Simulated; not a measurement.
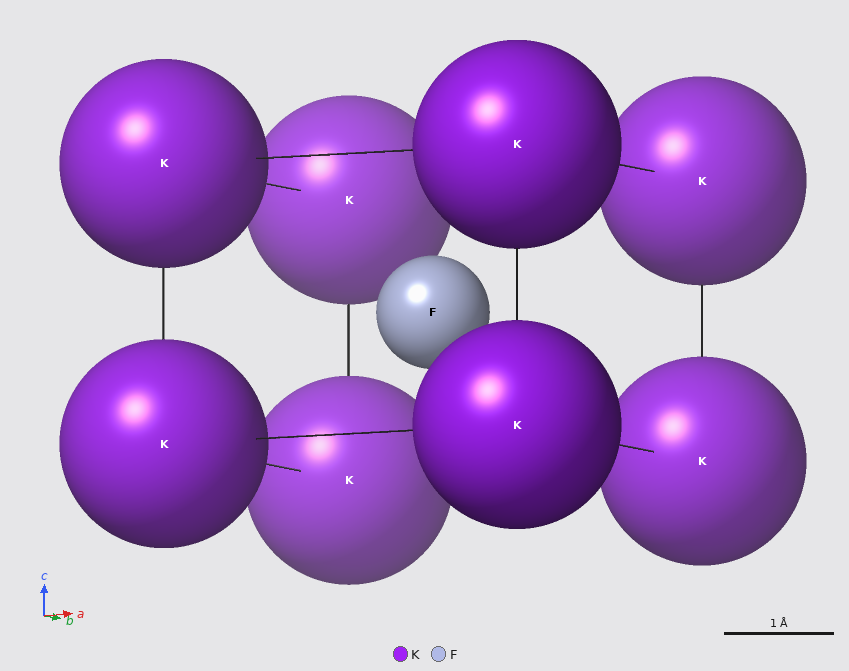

Structure drawing (spheres-only), viewed from a general direction. The box is the simulation cell; atoms on or close to its faces, edges and corners are drawn wherever they repeat.

Input used:
```yaml
crystal:
  lattice:
    - [3.6582374591, 0.0, 0.0]
    - [0.0, 3.6582374591, 0.0]
    - [0.0, 0.0, 2.5863738836]
  atoms:
    - { symbol: K, position: [0.0, 0.0, 0.0] }
    - { symbol: F, position: [0.5, 0.5, 0.5] }
basis:
  ecutwfc: 420
kpoints:
  mp_grid: { grid: [8, 8, 8] }
hamiltonian:
  xc: lda
scf:
  occupations: { method: gaussian, width: 0.05 }
output:
  forces: true
  stress: true
  eigenvalues: true
```
Run as:
```sh
dft run input.yaml --threads 1 --pin off --max-ram 1228MiB --backend cpu --events-out ev --progress --plain --runs-dir out
```

Setup: DFT LDA, scalar-relativistic, plane waves, PAW; plane waves up to 420 eV, 8×8×8 k-mesh, Gaussian smearing of 0.05 eV, no spin polarisation.

**Classify it as metallic or gapped, with the value.**

An insulator at this level, with a gap of 4.16 eV on the k-mesh (the true edges may lie between mesh points, so the gap can be somewhat smaller).

**What is the computed pressure?**

The computed pressure is -2.9 GPa (stretched: it would shrink). The stress isn't hydrostatic: its largest component is 21.5 GPa in size.

It goes back to a structure listed in the Materials Project. The cell was then strained or its atoms displaced on purpose. The program was used for an electronic-structure calculation on it.

Run time: the LDA single point behind this (2 atoms in its input) needed 1.8 s of wall time on one thread (processor not recorded). The program was a development build.
